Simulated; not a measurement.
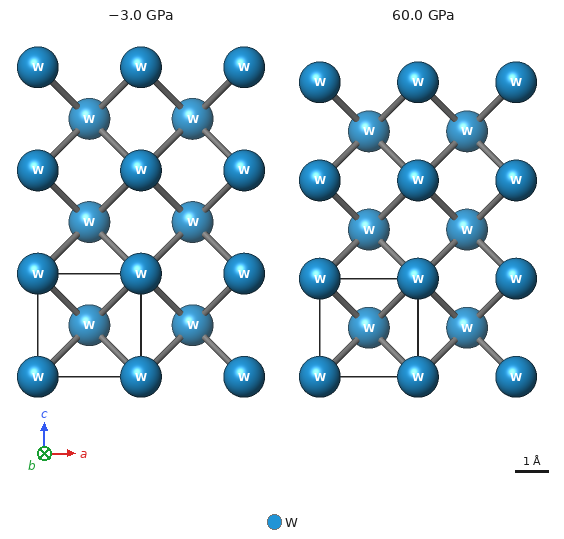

A crystal of W (set up in Im-3m), relaxed (cell and atoms) at several target pressures. The picture shows the first and the last member. Style: ball-and-stick. Shown: the conventional cell (2 times the calculation's cell), repeated 2 × 1 × 3 with one cell outlined, along the b axis. Lengths and directions refer to the drawn axes.

Computed with an electronic-structure code: DFT PBEsol, scalar-relativistic, plane waves, PAW. (plane-wave cutoff 420 eV; k-point mesh 18 × 18 × 18 at −3.0 to 30.0, 20 × 20 × 20 at 60.0 GPa; occupations gaussian; smearing width 0.1 eV; no spin polarisation; cell and atoms relaxed; force threshold 0.008 eV/Å)

| pressure (GPa) | volume (Å³/atom) | a (Å) |
| --- | --- | --- |
| −3.0 | 15.841 | 3.164 |
| 0.0 | 15.692 | 3.154 |
| 3.0 | ? | ? |
| 8.0 | 15.331 | 3.130 |
| 15.0 | 15.045 | 3.110 |
| 30.0 | 14.506 | 3.073 |
| 60.0 | 13.644 | 3.011 |

One row is withheld. What does the calculation give there?

Answer. Murnaghan's form V = V₀(1 + B′P/B₀)^(−1/B′), with V₀ = 15.692 Å³ from the row at zero pressure, fits the other rows with B₀ = 330 GPa and B′ = 3.62 (largest miss 0.003 Å³). At 3.0 GPa it gives 15.692 × (1 + 3.62 × 3.0/330)^(−1/3.62) = 15.552 Å³ per atom. The calculation gives 15.552 Å³/atom (a = 3.145 Å). The estimate is right to the digits shown. From the first member to the last: W–W 3.164 → 3.011 Å, W–W 2.740 → 2.607 Å.

The whole series:

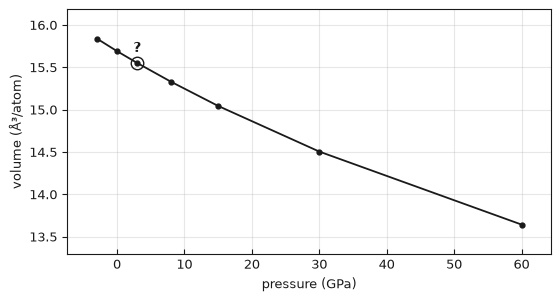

Cost: 7 of the runs behind this took 6.3 to 11 s of wall time each (median 8.3 s), on one thread of Arm Neoverse V1 or Arm Neoverse V2. Of these: PBEsol cell relaxation, 11 s. Launch command: `dft run input.yaml --threads 1 --pin off --max-ram 2560MiB --backend cpu --events-out ev --progress --plain --runs-dir out`. The hosts were shared, and the program was a development build.
